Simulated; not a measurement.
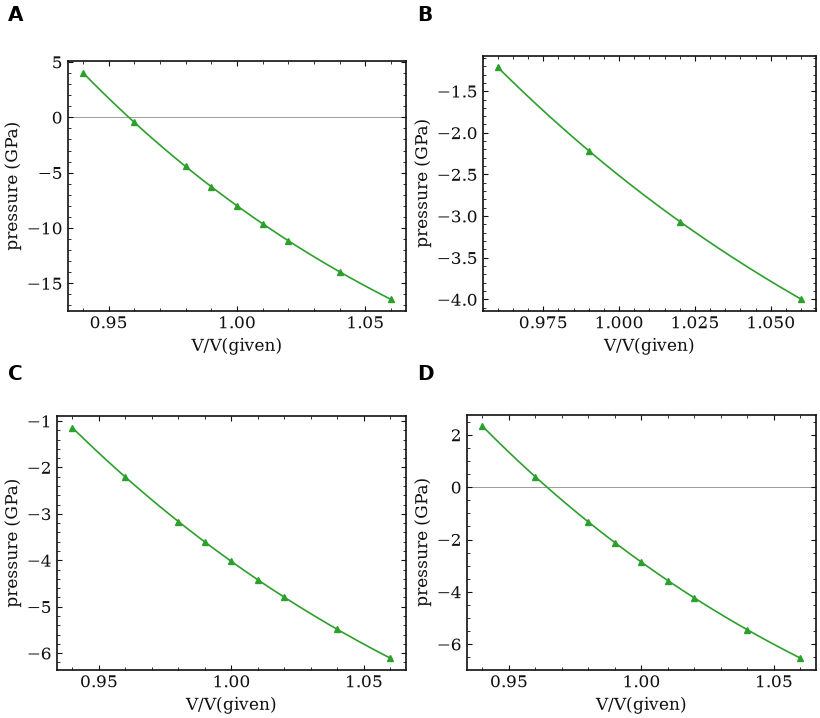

Each panel shows the pressure against V/V(given) for one of these solids: BaO, Fm-3m (No. 225), 20.8 Å³/atom; BePd, Pm-3m (No. 221), 11.1 Å³/atom; LaZn, Pm-3m (No. 221), 26.4 Å³/atom; Mg, P6_3/mmc (No. 194), 23.2 Å³/atom.

How it was computed, with an electronic-structure code: periodic Kohn-Sham DFT of a crystal at fixed atoms, scaled to the stated factor times the given cell; pressure positive in compression, energy less spherical unpolarised free atoms. Level: LDA.

Q: Match the panels to the solids.

A: A is BePd (pressure from −16.5 GPa to 4.0 GPa); B is Mg (pressure from −3.997 GPa to −1.213 GPa); C is LaZn (pressure from −6.109 GPa to −1.146 GPa); D is BaO (pressure from −6.535 GPa to 2.330 GPa).

For BaO, limits of the calculation: PAW files made with PBE; no spin-orbit coupling on heavy atoms.

For LaZn, limits of the calculation: no spin-orbit coupling on heavy atoms; the volumes run don't bracket the minimum of the energy, so any equilibrium value is extrapolated.

For Mg, limits of the calculation: PAW files made with PBE; no gap: field gradients move with the k mesh; the volumes run don't bracket the minimum of the energy, so any equilibrium value is extrapolated; shape and atomic fractions are frozen while scaling, which makes layered, chain and framework solids too stiff.

Cost: 31 timed runs behind this (inputs of 2 atoms) took 1.8 to 16 s of wall time each (median 6.2 s), on one thread of Arm Neoverse V1 or Arm Neoverse V2. Launch command: `dft run input.yaml --threads 1 --pin off --max-ram 3072MiB --backend cpu --events-out ev --progress --plain --runs-dir out`. The hosts were shared, and the program was a development build.
